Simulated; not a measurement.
## Single-point calculation of NaCuO2 (part 1 of 2)

The run: single-point calculation of NaCuO2 (8 atoms in the cell). Method and program: DFT PBE+U, scalar-relativistic, plane waves, PAW, Ueff = 3 eV on Cu atom 2 d; Ueff = 3 eV on Cu atom 6 d, spin-polarised.

The structure derives from an entry of the Crystallography Open Database. It belongs to a series of runs on one base structure; here: natural orbitals of the symmetric run, filled by rank. Figures and captions count atoms from 1; the log counts them from 0 in places.

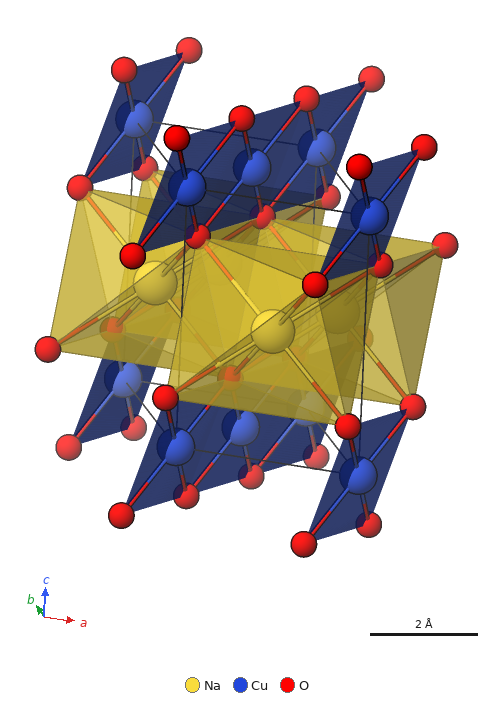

The structure (polyhedral view of the reduced cell, seen slightly off an axis; polyhedra are completed across the faces of the cell).

Key numbers:

```csv
quantity,value
outcome,converged
space group (tolerance 0.01 Å),C2/m (12)
electrons treated,80
free energy,−18489.2486 eV
Fermi energy,6.896 eV
gap on the k-point mesh,0.68 eV
net moment of the cell,0.00 μB
integrated absolute moment,0.00 μB
pressure,3.71 GPa
largest force (length of the vector),0.108 eV/Å
hardware,"4 threads of Intel Xeon (Sapphire Rapids), 16 GiB of memory available, shared host"
wall time,18 s (CPU time 69 s)
peak memory,1.3 GiB
```

Remarks:

Warnings of the run: some starting moments were not kept; the typed occupations were not kept.

Input:
```yaml
crystal:
  lattice:
    - [3.1770266, -1.37399952, 0.0]
    - [0.05543283, 1.37399952, 5.24582532]
    - [-6.24318754, 0.0, 10.49165064]
  atoms:
    - { symbol: Na, position: [0.5, 0.5, 0.0] }
    - { symbol: Cu, position: [0.0, 0.0, 0.0], spin: 2.0 }
    - { symbol: O, position: [0.655, 0.655, 0.7875] }
    - { symbol: O, position: [0.345, 0.345, 0.2125] }
    - { symbol: Na, position: [0.5, 0.5, 0.5] }
    - { symbol: Cu, position: [0.0, 0.0, 0.5], spin: -2.0 }
    - { symbol: O, position: [0.655, 0.655, 0.2875] }
    - { symbol: O, position: [0.345, 0.345, 0.7125] }
basis:
  ecutwfc: 420
  ecutrho_ratio: 4
kpoints:
  mp_grid: { grid: [8, 8, 4] }
hamiltonian:
  xc: pbe
  hubbard:
    sites:
      - { site: 1, l: d, u_eff: 3.0, starting_ns: [{ spin: up, occupation_matrix: s1up }, { spin: down, occupation_matrix: s1down }] }
      - { site: 5, l: d, u_eff: 3.0, starting_ns: [{ spin: up, occupation_matrix: s5up }, { spin: down, occupation_matrix: s5down }] }
    occupation_matrices:
      s1up:
        matrix:
          - [0.97, 0.0, 0.0, 0.0, 0.0]
          - [0.0, 0.97, 0.0, 0.0, 0.0]
          - [0.0, 0.0, 0.97, 0.0, 0.0]
          - [0.0, 0.0, 0.0, 0.97, 0.0]
          - [0.0, 0.0, 0.0, 0.0, 0.97]
      s1down:
        matrix:
          - [0.871, 0.10329, 0.0, 0.27126, 0.0]
          - [0.10329, 0.86223, 0.0, -0.28301, 0.0]
          - [0.0, 0.0, 0.06594, 0.0, 0.20379]
          - [0.27126, -0.28301, 0.0, 0.22677, 0.0]
          - [0.0, 0.0, 0.20379, 0.0, 0.92406]
      s5up:
        matrix:
          - [0.871, 0.10329, 0.0, 0.27126, 0.0]
          - [0.10329, 0.86223, 0.0, -0.28301, 0.0]
          - [0.0, 0.0, 0.06594, 0.0, 0.20379]
          - [0.27126, -0.28301, 0.0, 0.22677, 0.0]
          - [0.0, 0.0, 0.20379, 0.0, 0.92406]
      s5down:
        matrix:
          - [0.97, 0.0, 0.0, 0.0, 0.0]
          - [0.0, 0.97, 0.0, 0.0, 0.0]
          - [0.0, 0.0, 0.97, 0.0, 0.0]
          - [0.0, 0.0, 0.0, 0.97, 0.0]
          - [0.0, 0.0, 0.0, 0.0, 0.97]
    ns_hold: { iters: 10 }
scf:
  occupations: { method: gaussian, width: 0.05 }
  lower_state_search: "off"
  max_iter: 150
output:
  forces: true
  stress: true
  eigenvalues: true
  populations: true
  hubbard: { sites: [{ site: 1, l: d }, { site: 5, l: d }] }
  write_density: true
  write_potential: true
  elf: true
  volumetric_format: npy
magnetization:
  spin_polarized: true
```

Launch command:
```bash
dft run input.yaml --threads 4 --pin off --max-ram 6144MiB --backend cpu --events-out ev --progress --plain --runs-dir out
```

Log:
```
basis.fft_grid_basis auto: the FFT boxes are laid along the combinations [[1, 0, 0], [0, 1, 0], [1, -2, 1]] of the cell's own vectors, 3.461, 5.423 and 5.204 Å long. The dense box has 24×40×36 points. Along the cell's own vectors, as sized, it would have 24×40×90, 2.50 times as many. basis.fft_grid_basis: typed keeps the cell's own vectors: state it where this run's energies or levels are differenced outside the engine with another run's, or held beside a run that keeps those vectors. Those combinations have planes normal to reciprocal vector 3, as the cell's own vectors have. Each planar average written beside output.write_density, output.write_potential has a row for each plane of the box: 36. The volumetric files lie along those combinations, not along the cell's own vectors: a cube or XSF file states them, and fields.json those of NumPy files.
Na: projections on atomic orbitals take those of the free atom [He] 2s2 2p6 3s1, of charge +0.00 (hamiltonian.pseudopotentials.projection_atoms); the dataset's partial waves leave at most 1.8e-8 of an orbital's norm unspanned inside its sphere
Cu: projections on atomic orbitals take those of the free atom [Ne] 3s2 3p6 3d10 4s1, of charge +0.00 (hamiltonian.pseudopotentials.projection_atoms); the dataset's partial waves leave at most 2.0e-6 of an orbital's norm unspanned inside its sphere
O: projections on atomic orbitals take those of the free atom [He] 2s2 2p4, of charge +0.00 (hamiltonian.pseudopotentials.projection_atoms); the dataset's partial waves leave at most 1.9e-8 of an orbital's norm unspanned inside its sphere
Engine: dft, x86_64-unknown-linux-gnu
Pseudopotentials: kind: paw
Pseudopotential: Na, paw, valence charge 9, recommended cutoff 420 eV (normal), Na.paw
Pseudopotential: Cu, paw, valence charge 19, recommended cutoff 420 eV (normal), Cu.paw
Pseudopotential: O, paw, valence charge 6, recommended cutoff 420 eV (normal), O.paw
Functional definition: PBE
  parameter kappa = 0.804
  parameter beta = 0.06672455060314922
  exchange = pbe_x(kappa = kappa, mu = beta*pi^2/3)
  correlation = pbe_c(beta = beta)
Crystal: 8 atoms, lattice volume = 91.597 Å³
Basis set: ecut = 420 eV, 1789 PW (Γ), FFT grids on a1, a2, a1−2a2+a3, exchange–correlation on 48×80×72 points (8 copies of the dense FFT grid, shifted against one another)
Bands: 51, of which v1, the nominal top of the filled ones, is band 40 counted from 1 (39 counted from 0)
Symmetry: 2 space group operations
Space group: P-1 (ITA 2), of the structure as read, at distance tolerance 4.5e-5 Å
Magnetic group: BNS 2.7 (UNI 7), of the structure as read, at distance tolerance 4.5e-5 Å
k-points: 132 of 256
Non-local potential: Na, projectors of the file, l = 0: 3, l = 1: 2, l = 2: 1
Non-local potential: Cu, projectors of the file, l = 0: 3, l = 1: 2, l = 2: 3, l = 3: 1
Non-local potential: O, projectors of the file, l = 0: 2, l = 1: 2, l = 2: 1
PAW form: soft (Blöchl's): semilocal exchange-correlation on the pseudo side does not see the compensation charge
PAW one-centre angular grid: Na, 110 points (default); XC on 64 Gauss nodes
PAW one-centre angular grid: Cu, 590 points (default); XC on 64 Gauss nodes
PAW one-centre angular grid: O, 110 points (default); XC on 64 Gauss nodes
Initial density: superposition of atomic densities (chi_scale 0.1, normalization cell, long waves kept (reshape's long-wave potential 0.04 eV rms))
Starting moments: Σ|m| = 4 μB on 2 of 8 sites
Starting magnetic order: antiferromagnet; a translation exchanges its spin sublattices: spin-degenerate at every k-point
Initial wavefunctions: pseudopotential atomic-orbital guess
Functional: x = pbe(κ = 0.804, μ = 0.2195149727645171), c = pbe(β = 0.06672455060314922)
SCF iter   1: F=—  HF=-18486.636058 eV  |F-HF|=—  |Δ(HF+E_count)|=         —  Δρ=9.17e-2 (↑9.17e-2 ↓9.17e-2)  dr2=1.40e1  dr2_m=3.83e0  M=0.000 μB ∫|m|=2.120 μB  β_m=0.30  ethr=3.10e-3  ⟨swp⟩=5.7  Hψ=22987  notcnv=0  defer=48
preconditioner: auto → Kerker (q_TF=auto, 2.667 Å⁻¹)  [metal: Δε(μ)=0.004 eV  Ē_g=17.582 eV  σ=0.050 eV  W_gap=0.04  n_scr=32 (ndim 8)  ℏωp=30.1 eV  f_vac=0.000  D(μ)=6.13/eV (n_scr^D=60)]
spin=Collinear: Kerker preconditioning applied to the charge; magnetization (m = ρ↑ − ρ↓) channel mixes plain (no charge-response kernel on spin).
SCF iter   2: F=—  HF=-18486.173375 eV  |F-HF|=—  |Δ(HF+E_count)|=   4.63e-1  Δρ=8.98e-2 (↑8.98e-2 ↓8.98e-2)  dr2=3.35e0  dr2_m=5.86e0  M=0.000 μB ∫|m|=1.405 μB  β_m=0.30  ethr=3.10e-3  ⟨swp⟩=2.1  Hψ=11317  notcnv=0  defer=581
SCF iter   3: F=—  HF=-18485.964775 eV  |F-HF|=—  |Δ(HF+E_count)|=   2.09e-1  Δρ=5.43e-2 (↑5.43e-2 ↓5.43e-2)  dr2=3.68e0  dr2_m=1.87e0  M=0.000 μB ∫|m|=1.608 μB  β_m=0.30  ethr=3.10e-3  ⟨swp⟩=2.0  Hψ=10072  notcnv=0  defer=598
SCF iter   4: F=—  HF=-18485.345192 eV  |F-HF|=—  |Δ(HF+E_count)|=   6.20e-1  Δρ=3.70e-2 (↑3.70e-2 ↓3.70e-2)  dr2=7.79e-1  dr2_m=1.03e0  M=0.000 μB ∫|m|=1.542 μB  β_m=0.30  ethr=3.10e-3  ⟨swp⟩=2.5  Hψ=12213  notcnv=0  defer=583
SCF iter   5: F=—  HF=-18485.311995 eV  |F-HF|=—  |Δ(HF+E_count)|=   3.32e-2  Δρ=4.27e-2 (↑4.27e-2 ↓4.27e-2)  dr2=4.20e-1  dr2_m=1.40e0  M=0.000 μB ∫|m|=1.258 μB  β_m=0.30  ethr=9.73e-4  ⟨swp⟩=2.7  Hψ=10176  notcnv=0  defer=567
SCF iter   6: F=—  HF=-18485.394138 eV  |F-HF|=—  |Δ(HF+E_count)|=   8.21e-2  Δρ=3.44e-2 (↑3.44e-2 ↓3.44e-2)  dr2=2.75e-1  dr2_m=9.18e-1  M=0.000 μB ∫|m|=1.186 μB  β_m=0.30  ethr=5.26e-4  ⟨swp⟩=2.3  Hψ=10653  notcnv=0  defer=650
SCF iter   7: F=—  HF=-18485.421181 eV  |F-HF|=—  |Δ(HF+E_count)|=   2.70e-2  Δρ=2.52e-2 (↑2.52e-2 ↓2.52e-2)  dr2=8.66e-2  dr2_m=5.11e-1  M=0.000 μB ∫|m|=1.156 μB  β_m=0.30  ethr=3.44e-4  ⟨swp⟩=2.0  Hψ=6873  notcnv=0  defer=650
SCF iter   8: F=—  HF=-18485.414361 eV  |F-HF|=—  |Δ(HF+E_count)|=   6.82e-3  Δρ=1.67e-2 (↑1.67e-2 ↓1.67e-2)  dr2=2.59e-2  dr2_m=2.21e-1  M=0.000 μB ∫|m|=1.166 μB  β_m=0.30  ethr=1.08e-4  ⟨swp⟩=2.3  Hψ=9614  notcnv=0  defer=652
SCF iter   9: F=—  HF=-18485.446707 eV  |F-HF|=—  |Δ(HF+E_count)|=   3.23e-2  Δρ=1.23e-2 (↑1.23e-2 ↓1.23e-2)  dr2=1.23e-2  dr2_m=1.23e-1  M=0.000 μB ∫|m|=1.151 μB  β_m=0.30  ethr=3.24e-5  ⟨swp⟩=2.0  Hψ=10666  notcnv=0  defer=675
SCF iter  10: F=—  HF=-18485.456556 eV  |F-HF|=—  |Δ(HF+E_count)|=   9.85e-3  Δρ=9.74e-3 (↑9.74e-3 ↓9.74e-3)  dr2=2.23e-3  dr2_m=7.86e-2  M=0.000 μB ∫|m|=1.129 μB  β_m=0.30  ethr=1.54e-5  ⟨swp⟩=2.0  Hψ=6185  notcnv=0  defer=675
Mixer restart at iter 10: flushing history
spin-set hold released at iteration 10 (site moments contracting): the magnetisation degrees of freedom join the quasi-Newton model from the next iteration; the mixer history was flushed
SCF iter  11: F=—  HF=-18485.461807 eV  |F-HF|=—  |Δ(HF+E_count)|=   5.25e-3  Δρ=7.58e-3 (↑7.58e-3 ↓7.58e-3)  dr2=1.05e-3  dr2_m=4.77e-2  M=0.000 μB ∫|m|=1.115 μB  β_m=0.30  ethr=2.79e-6  ⟨swp⟩=1.1  Hψ=6070  notcnv=0  defer=675
Mixer restart at iter 11: flushing history
SCF iter  12: F=—  HF=-18487.071050 eV  |F-HF|=—  |Δ(HF+E_count)|=         —  Δρ=1.10e-2 (↑1.10e-2 ↓1.10e-2)  dr2=1.97e-2  dr2_m=9.59e-2  M=0.000 μB ∫|m|=0.958 μB  β_m=0.30  ethr=1.31e-6  ⟨swp⟩=2.9  Hψ=9524  notcnv=0  defer=675
SCF iter  13: F=—  HF=-18488.063268 eV  |F-HF|=—  |Δ(HF+E_count)|=   9.92e-1  Δρ=1.14e-2 (↑1.14e-2 ↓1.14e-2)  dr2=1.24e-2  dr2_m=1.07e-1  M=0.000 μB ∫|m|=0.822 μB  β_m=0.65  ethr=1.31e-6  ⟨swp⟩=2.0  Hψ=13621  notcnv=0  defer=680
SCF iter  14: F=—  HF=-18489.207328 eV  |F-HF|=—  |Δ(HF+E_count)|=    1.14e0  Δρ=9.28e-3 (↑9.28e-3 ↓9.28e-3)  dr2=3.89e-2  dr2_m=6.20e-2  M=0.000 μB ∫|m|=0.313 μB  β_m=0.82  ethr=1.31e-6  ⟨swp⟩=3.0  Hψ=13929  notcnv=0  defer=680
SCF iter  15: F=—  HF=-18489.293473 eV  |F-HF|=—  |Δ(HF+E_count)|=   8.61e-2  Δρ=1.21e-2 (↑1.21e-2 ↓1.21e-2)  dr2=2.85e-1  dr2_m=1.38e-2  M=0.000 μB ∫|m|=0.162 μB  β_m=0.69  ethr=1.31e-6  ⟨swp⟩=3.0  Hψ=16440  notcnv=0  defer=720  recentre
SCF iter  16: F=—  HF=-18489.249095 eV  |F-HF|=—  |Δ(HF+E_count)|=   4.44e-2  Δρ=1.80e-3 (↑1.80e-3 ↓1.80e-3)  dr2=6.36e-3  dr2_m=3.40e-4  M=0.000 μB ∫|m|=0.029 μB  β_m=0.84  ethr=1.31e-6  ⟨swp⟩=3.0  Hψ=14625  notcnv=0  defer=720
SCF iter  17: F=—  HF=-18489.248920 eV  |F-HF|=—  |Δ(HF+E_count)|=   1.74e-4  Δρ=9.13e-4 (↑9.13e-4 ↓9.13e-4)  dr2=2.20e-3  dr2_m=1.30e-5  M=0.000 μB ∫|m|=0.006 μB  β_m=0.87  ethr=1.31e-6  ⟨swp⟩=2.0  Hψ=9313  notcnv=0  defer=720
SCF iter  18: F=—  HF=-18489.248588 eV  |F-HF|=—  |Δ(HF+E_count)|=   3.33e-4  Δρ=1.21e-4 (↑1.21e-4 ↓1.21e-4)  dr2=4.27e-5  dr2_m=2.94e-7  M=0.000 μB ∫|m|=0.001 μB  β_m=0.84  ethr=1.31e-6  ⟨swp⟩=2.0  Hψ=8652  notcnv=0  defer=720
SCF iter  19: F=—  HF=-18489.248599 eV  |F-HF|=—  |Δ(HF+E_count)|=   1.15e-5  Δρ=1.31e-4 (↑1.31e-4 ↓1.31e-4)  dr2=4.81e-5  dr2_m=1.19e-7  M=0.000 μB ∫|m|=0.001 μB  β_m=0.92  ethr=5.34e-8  ⟨swp⟩=2.0  Hψ=8818  notcnv=0  defer=720
SCF iter  20: F=—  HF=-18489.248596 eV  |F-HF|=—  |Δ(HF+E_count)|=   2.98e-6  Δρ=1.92e-5 (↑1.92e-5 ↓1.92e-5)  dr2=5.25e-6  dr2_m=1.57e-8  M=0.000 μB ∫|m|=0.000 μB  β_m=0.96  ethr=5.34e-8  ⟨swp⟩=2.2  Hψ=7634  notcnv=0  defer=720
SCF iter  21: F=—  HF=-18489.248595 eV  |F-HF|=—  |Δ(HF+E_count)|=   1.04e-6  Δρ=1.14e-5 (↑1.14e-5 ↓1.14e-5)  dr2=1.02e-6  dr2_m=1.16e-8  M=0.000 μB ∫|m|=0.000 μB  β_m=0.98  ethr=6.56e-9  ⟨swp⟩=2.1  Hψ=7488  notcnv=0  defer=720
iter 22 did not close the SCF: its close was put off for a magnetic moment that had not settled (scf_convergence_deferred on its scf_iter line)
SCF iter  22: F=-18489.248595 eV  HF=-18489.248595 eV  |F-HF|=3.25e-8  |Δ(HF+E_count)|=   2.21e-7  Δρ=3.83e-6 (↑3.83e-6 ↓3.83e-6)  dr2=5.35e-8  dr2_m=7.62e-10  M=0.000 μB ∫|m|=0.000 μB  β_m=0.96  ethr=1.25e-10  ⟨swp⟩=13.0  Hψ=47288  notcnv=0
iter 23 did not close the SCF: its close was put off for a magnetic moment that had not settled (scf_convergence_deferred on its scf_iter line)
SCF iter  23: F=-18489.248595 eV  HF=-18489.248595 eV  |F-HF|=1.58e-9  |Δ(HF+E_count)|=   4.06e-9  Δρ=1.20e-6 (↑1.20e-6 ↓1.20e-6)  dr2=4.98e-9  dr2_m=1.45e-10  M=0.000 μB ∫|m|=0.000 μB  β_m=0.98  ethr=6.68e-11  ⟨swp⟩=5.0  Hψ=34169  notcnv=0
SCF iter  24: F=-18489.248595 eV  HF=-18489.248595 eV  |F-HF|=1.96e-10  |Δ(HF+E_count)|=  5.68e-10  Δρ=3.57e-7 (↑3.57e-7 ↓3.57e-7)  dr2=4.30e-10  dr2_m=2.36e-11  M=0.000 μB ∫|m|=0.000 μB  ethr=6.23e-12  ⟨swp⟩=4.3  Hψ=33115  notcnv=0
WARN: the starting moments were not kept: the SCF closed with an absolute magnetisation of 9.9e-6 μB, where they sum to 4 μB in size (2 sites). That is at most 0.1 of that sum. Measured as dr2_m measures the in/out step, that magnetisation stands 2.7e-11 eV from none, at or under the dr2_threshold of 1.0e-7 eV: it is no larger than a step whose dr2_m would equal this threshold. The system may hold no moment; this SCF shows only that its start led to no more than that. To try another start: raise the starting moments (crystal.atoms[].spin, magnetization.per_species, magnetization.initial_magnetization, or on a non-collinear deck that types none of these the spinor_matrix: blocks that start its atoms; where the total moment is fixed, keep their sum and leave initial_magnetization as it is; typed ones take the place of any that the run laid by itself, positive ones on a crystal's lanthanoids without a Hubbard term where scf.initial_density.shell_occupations: [] is typed) or, if the notice of its spin-set hold's release reads "site moments contracting" or "site moments show no strong build", lengthen the hold (scf.mixing.spin_hold: { on: { confirm: 4 } }). Each may lead to a state that holds a moment. A second SCF, from the converged charge density, with the starting moments and any scf.initial_density.shell_occupations laid on it anew, would have followed, and was not run: the deck does not ask for one (magnetization.retry_lost_moments is false, the default). To let it run, set magnetization.retry_lost_moments: true and run the deck again, where that key's refused combinations let it; where memory then withholds it, that run's warning says so.
SCF 1 converged in 24 iterations: F = -18489.248595 eV  dr2 = 4.30e-10
  greatest PAW one-centre occupation: 1.000 electrons in one spin orbital (limit 2), on the Cu atom at site 5 (counted from 0), in its partial waves of l = 0
```

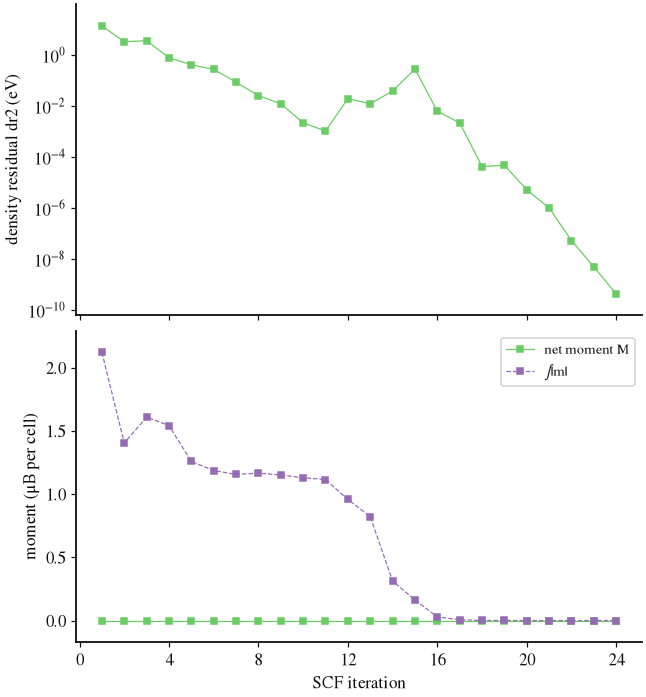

Convergence of the self-consistent field: density residual dr2 and magnetic moment against the SCF iteration. The residual falls unevenly and jumps up by a factor of two or more 3 times on the way down. The net moment stays at 0.0 μB per cell, and ∫|m| falls to zero.
